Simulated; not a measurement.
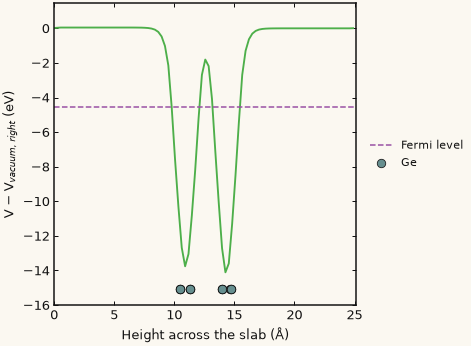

Plane-averaged electrostatic potential energy of an electron across the slab; circles at the bottom mark the heights of the atoms.

Structure: a (111) slab cut from Ge (Fd-3m), 16 atoms in the cell, the slab at its places in the relaxed adsorbed structure.

Level of theory: DFT PBE+D3(BJ), scalar-relativistic, plane waves, PAW, no spin polarisation, 3×3×1 k mesh, 420 eV cutoff.

Read off the work function of each face.

The work function is 4.56 eV on the top face and 4.61 eV on the bottom face. The two vacuum levels nearly agree, so the slab has next to no dipole along its normal.

How thick are slab and vacuum?

The outermost atoms are 4.2 Å apart, which leaves 20.9 Å of vacuum in a cell 25.2 Å high.

Time and hardware: the PBE+D3(BJ) single point behind this (16 atoms in its input) needed 22 s (wall time) on 4 threads of Intel Xeon Platinum 8259CL (Skylake/Cascade Lake), with a peak memory of 3.4 GiB. The host was shared, and the program was a development build.
